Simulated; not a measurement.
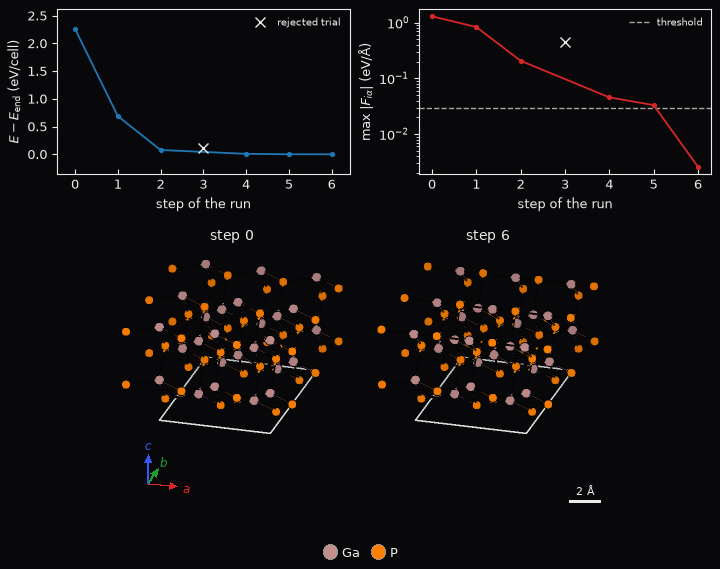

First and last geometry of a constrained relaxation of a slab of composition GaP (cut from the F-43m phase), with the history of the run. Style: ball-and-stick. Shown: the cell of the calculation, outlined in the plane, without the vacuum (origin shifted), from a free direction.

Case: clean slab, lower planes held. The slab is the (1 1 0) face of GaP. 16 atoms are held fixed.

The calculation used an electronic-structure code, DFT PBE+D3(BJ), scalar-relativistic, plane waves, PAW. Settings: plane-wave cutoff 420 eV; k-point mesh 2 × 2 × 1; occupations gaussian; smearing width 0.05 eV; no spin polarisation; dipole correction; atoms relaxed in a fixed cell; force threshold 0.03 eV/Å; at most 70 steps.

**Read the history and describe the run.**

It converged. The energy falls by 2.263 eV per cell of the calculation in 5 accepted moves (6 points after the start). Largest force component left free by the constraints: 1.3 eV/Å at the start, 0.0026 eV/Å at the end. The line search rejected the trial step at point 3 of the run, counted from 0. The largest moves, 0.51 Å, are those of Ga atoms. Largest moves by element: Ga 0.51 Å, P 0.26 Å. The cell stays as it was. Near-neighbour distances that change, for instance: Ga–P 2.358 → 2.430 Å, Ga–P 2.358 → 2.316 Å, Ga–P 2.358 → 2.384 Å, Ga–P 2.358 → 2.351 Å. Among the angles between lasting bonds that change: Ga–P–Ga 109.5° → 92.1°, P–Ga–P 109.5° → 122.8°, Ga–P–Ga 109.5° → 96.2°.

Timing: a run of the PBE+D3(BJ) relaxation behind this (32 atoms in its input) took 62 s on 4 threads of AMD EPYC 9R45 (Zen 5), with a peak memory of 5.9 GiB. Command: `dft run input.yaml --threads 4 --pin off --max-ram 10240MiB --backend cpu --events-out ev --progress --plain --runs-dir out`. The host was shared, so the time is rough. The program was a development build.
